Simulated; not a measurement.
# What a change does: single-point calculation on TiO

System: TiO (P-6m2, 2 atoms in the cell).
Method of run 1: DFT PBEsol, scalar-relativistic, plane waves, PAW, no spin polarisation.

The structure derives from an entry of the Crystallography Open Database. Text and figures count atoms from 1; the logs count them from 0 in places.

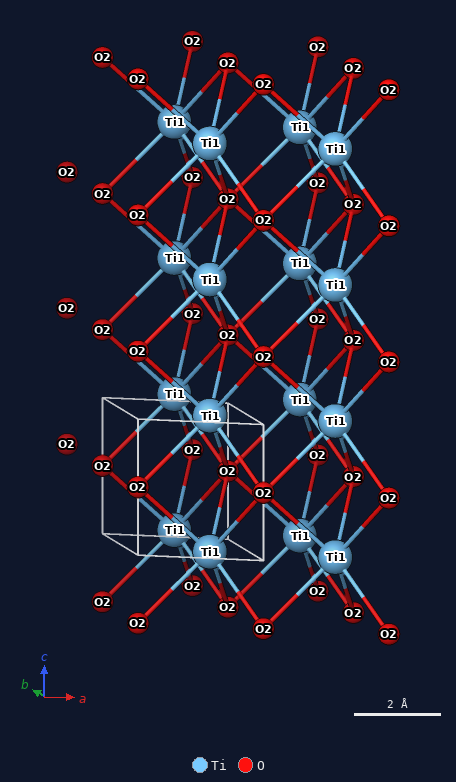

The input geometry (ball-and-stick view of the cell of the calculation, repeated 2 × 2 × 3, seen slightly off an axis; bonded neighbours outside the cell are drawn too; atoms are numbered from 1 in the order of the input). Near neighbours in the crystal (not all of them lie inside the picture): Ti has 6 O at 2.38 Å; O has 6 Ti at 2.38 Å.

**Input file, run 1**
```yaml
crystal:
  lattice:
    - [3.0309987015, 0.0, 0.0]
    - [-1.5154993507, 2.6249218743, 0.0]
    - [0.0, 0.0, 3.2377]
  atoms:
    - { symbol: Ti, position: [0.6666666667, 0.3333333333, 0.0] }
    - { symbol: O, position: [0.0, 0.0, 0.5] }
basis:
  ecutwfc: 420
kpoints:
  mp_grid: { grid: [18, 18, 16] }
hamiltonian:
  xc: pbesol
scf:
  occupations: { method: gaussian, width: 0.15 }
output:
  forces: true
  stress: true
  eigenvalues: true
```

Launched with:
```bash
dft run input.yaml --threads 1 --pin off --max-ram 2560MiB --backend cpu --events-out ev --progress --plain --runs-dir out
```

Hardware: 1 thread of Intel Xeon @ 2.50GHz (Skylake/Cascade Lake), 189 GiB of memory available, shared host.

**Output, shortened to warnings, some set-up lines, iterations and results (run 1)**
```
Basis set: ecut = 420 eV, 503 PW (Γ), exchange–correlation on 48×48×48 points (8 copies of the dense FFT grid, shifted against one another)
Symmetry: 12 space group operations
k-points: 333 of 5184 (time reversal used)
Initial density: superposition of atomic densities (neutral atoms: chi_scale 0, normalization atom), corrected by the library's trained network
[...]
SCF iter   1: F=—  HF=-3036.189717 eV  |F-HF|=—  |Δ(HF+E_count)|=         —  Δρ=1.76e-2  dr2=5.94e-2  ethr=1.77e-3  ⟨swp⟩=4.2  Hψ=18458  notcnv=0
SCF iter   2: F=—  HF=-3036.175764 eV  |F-HF|=—  |Δ(HF+E_count)|=   1.40e-2  Δρ=6.55e-3  dr2=9.29e-3  ethr=3.30e-4  ⟨swp⟩=2.1  Hψ=8403  notcnv=0
SCF iter   3: F=—  HF=-3036.174037 eV  |F-HF|=—  |Δ(HF+E_count)|=   1.73e-3  Δρ=1.05e-3  dr2=2.24e-4  ethr=5.16e-5  ⟨swp⟩=2.1  Hψ=5678  notcnv=0
SCF iter   4: F=—  HF=-3036.174040 eV  |F-HF|=—  |Δ(HF+E_count)|=   2.89e-6  Δρ=1.21e-4  dr2=2.67e-6  ethr=1.25e-6  ⟨swp⟩=2.0  Hψ=5623  notcnv=0
SCF iter   5: F=—  HF=-3036.174036 eV  |F-HF|=—  |Δ(HF+E_count)|=   3.75e-6  Δρ=1.67e-5  dr2=3.34e-8  ethr=1.48e-8  ⟨swp⟩=2.9  Hψ=7143  notcnv=0
SCF iter   6: F=-3036.174036 eV  HF=-3036.174036 eV  |F-HF|=1.82e-11  |Δ(HF+E_count)|=   3.52e-8  Δρ=2.26e-6  dr2=5.23e-10  ethr=1.85e-10  ⟨swp⟩=2.0  Hψ=13708  notcnv=0
SCF 1 converged in 6 iterations: F = -3036.174036 eV  dr2 = 5.23e-10
SCF converged after 6 iterations
Free energy (F): -3036.174036 eV
Harris-Foulkes:  -3036.174036 eV  (|F-HF|=1.82e-11)
Internal energy: -3036.173055 eV  (E = F + TS)
E sigma→0 (E₀):  -3036.173546 eV
Entropy (-TS):   -0.000981 eV (-0.490 meV/atom)
Fermi energy:    11.669793 eV
--- Per-component energies (eV) ---
  E_band       = -180.326558
  E_kinetic    = 437.855511
  E_local      = -1106.065193  (includes V_loc(G=0)·N_el)
  E_nonlocal   = 57.264909
  E_hartree    = 423.190720
  E_xc         = -167.194782
  E_vxc        = -211.897707  (∫ρ·V_xc dr)
  E_paw        = -1173.230566  (= ΣΔE_a)
  E_vpaw       = -203.868269  (= ΣTr[D̂ρ^β])
  E_aug_tail   = 0.002430  (compensation charges beyond the density's cutoff)
  E_ewald      = -1508.170757
  E_core_change = 0.174672  (= ΣΔE_core)
  E_smearing   = -0.000981  (= −TS)
  E_closure    = 0.000000  (closes the sum)
  Σ components = -3036.174036   (vs F -3036.174036, Δ=0.00e0)
--- Forces (eV/Å), atoms counted from 1 ---
  atom   1  Ti    -0.00000000     0.00000000     0.00000000
  atom   2  O      0.00000000    -0.00000000     0.00000000
  max |Σ_I F_I| component: 1.04e-16 eV/Å
--- Stress (GPa, compression-positive) ---
      -33.744326       0.000000       0.000000
        0.000000     -33.744326       0.000000
        0.000000       0.000000     -53.702489
  P = ⅓ Tr σ = -40.3970 GPa (-403.970 kbar)
```

The input of run 2 differs as follows (lines with − go, lines with + come):
```diff
+  convergence: { dr2_threshold: 1.0e-09 }
```

Predict how the results change.

Both reach the same energy, so the change doesn't alter the result. The SCF takes 7 iterations against 6.

**Output, shortened to warnings, some set-up lines, iterations and results (run 2)**
```
Warning: output.stress: scf.convergence.dr2_threshold = 1e-9 eV is looser than the 2e-10 eV advised for a printed stress (1e-10 eV for each atom of the cell: 2). What an SCF threshold leaves in a stress goes as its square root, and in the free energy as the threshold itself, and one threshold admits the most on a small cell: of the crystals measured, under no hybrid functional and no lock of the …
Basis set: ecut = 420 eV, 503 PW (Γ), exchange–correlation on 48×48×48 points (8 copies of the dense FFT grid, shifted against one another)
Symmetry: 12 space group operations
k-points: 333 of 5184 (time reversal used)
Initial density: superposition of atomic densities (neutral atoms: chi_scale 0, normalization atom), corrected by the library's trained network
[...]
SCF iter   1: F=—  HF=-3036.189717 eV  |F-HF|=—  |Δ(HF+E_count)|=         —  Δρ=1.76e-2  dr2=5.94e-2  ethr=1.77e-3  ⟨swp⟩=4.2  Hψ=18458  notcnv=0
SCF iter   2: F=—  HF=-3036.175764 eV  |F-HF|=—  |Δ(HF+E_count)|=   1.40e-2  Δρ=6.55e-3  dr2=9.29e-3  ethr=3.30e-4  ⟨swp⟩=2.1  Hψ=8403  notcnv=0
SCF iter   3: F=—  HF=-3036.174037 eV  |F-HF|=—  |Δ(HF+E_count)|=   1.73e-3  Δρ=1.05e-3  dr2=2.24e-4  ethr=5.16e-5  ⟨swp⟩=2.1  Hψ=5678  notcnv=0
SCF iter   4: F=—  HF=-3036.174040 eV  |F-HF|=—  |Δ(HF+E_count)|=   2.89e-6  Δρ=1.21e-4  dr2=2.67e-6  ethr=1.25e-6  ⟨swp⟩=2.0  Hψ=5623  notcnv=0
SCF iter   5: F=—  HF=-3036.174035 eV  |F-HF|=—  |Δ(HF+E_count)|=   4.60e-6  Δρ=1.67e-5  dr2=3.34e-8  ethr=1.48e-8  ⟨swp⟩=2.9  Hψ=7142  notcnv=0
SCF iter   6: F=—  HF=-3036.174036 eV  |F-HF|=—  |Δ(HF+E_count)|=   8.89e-7  Δρ=2.26e-6  dr2=5.25e-10  ethr=5.56e-12  ⟨swp⟩=5.1  Hψ=16119  notcnv=0
SCF iter   7: F=-3036.174036 eV  HF=-3036.174036 eV  |F-HF|=6.37e-12  |Δ(HF+E_count)|=  1.79e-10  Δρ=2.97e-7  dr2=1.10e-11  ethr=2.92e-12  ⟨swp⟩=2.0  Hψ=13726  notcnv=0
SCF 1 converged in 7 iterations: F = -3036.174036 eV  dr2 = 1.10e-11
SCF converged after 7 iterations
Free energy (F): -3036.174036 eV
Harris-Foulkes:  -3036.174036 eV  (|F-HF|=6.37e-12)
Internal energy: -3036.173055 eV  (E = F + TS)
E sigma→0 (E₀):  -3036.173546 eV
Entropy (-TS):   -0.000981 eV (-0.490 meV/atom)
Fermi energy:    11.669790 eV
--- Per-component energies (eV) ---
  E_band       = -180.326719
  E_kinetic    = 437.855606
  E_local      = -1106.065558  (includes V_loc(G=0)·N_el)
  E_nonlocal   = 57.264995
  E_hartree    = 423.190960
  E_xc         = -167.194783
  E_vxc        = -211.897707  (∫ρ·V_xc dr)
  E_paw        = -1173.230622  (= ΣΔE_a)
  E_vpaw       = -203.868416  (= ΣTr[D̂ρ^β])
  E_aug_tail   = 0.002430  (compensation charges beyond the density's cutoff)
  E_ewald      = -1508.170757
  E_core_change = 0.174672  (= ΣΔE_core)
  E_smearing   = -0.000981  (= −TS)
  E_closure    = -0.000000  (closes the sum)
  Σ components = -3036.174036   (vs F -3036.174036, Δ=0.00e0)
--- Forces (eV/Å), atoms counted from 1 ---
  atom   1  Ti    -0.00000000     0.00000000     0.00000000
  atom   2  O      0.00000000    -0.00000000     0.00000000
  max |Σ_I F_I| component: 1.30e-16 eV/Å
--- Stress (GPa, compression-positive) ---
      -33.744327       0.000000       0.000000
        0.000000     -33.744327       0.000000
        0.000000       0.000000     -53.702581
  P = ⅓ Tr σ = -40.3971 GPa (-403.971 kbar)
```

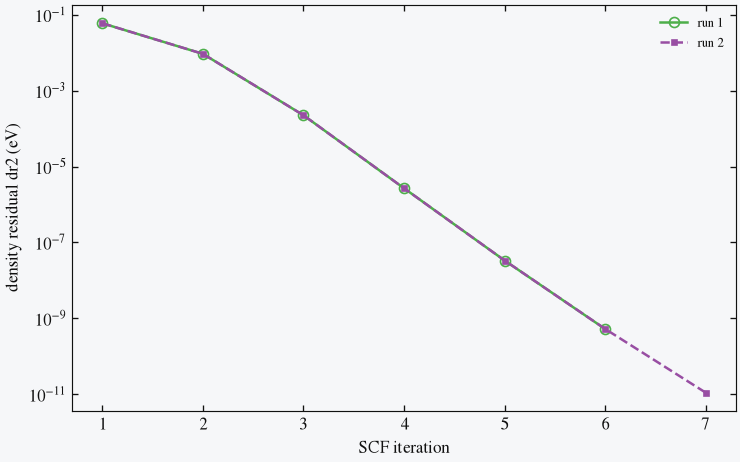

Convergence of the two runs: density residual dr2 against the SCF iteration. Run 1 takes 6 iterations in all, and run 2 takes 7.

**The two runs side by side**

| quantity | run 1 | run 2 |
| --- | --- | --- |
| outcome | converged | converged |
| free energy per atom (eV) | −1518.0870 | −1518.0870 |
| energy per atom, smearing taken to zero (eV) | −1518.0868 | −1518.0868 |
| gap on the mesh (eV) | 0.00 | 0.00 |
| pressure (GPa) | −40.40 | −40.40 |
| largest force (eV/Å) | 0.000 | 0.000 |
| SCF iterations | 6 | 7 |
| irreducible k-points | 333 | 333 |
| plane waves at Γ | 503 | 503 |
| wall time (shared host) | 18 s | 22 s |

For both runs: The cell is under a tension of 40 GPa at this level, so it is not at its volume of zero pressure. For run 2: Warnings: the SCF threshold is looser than advised for the printed stress.
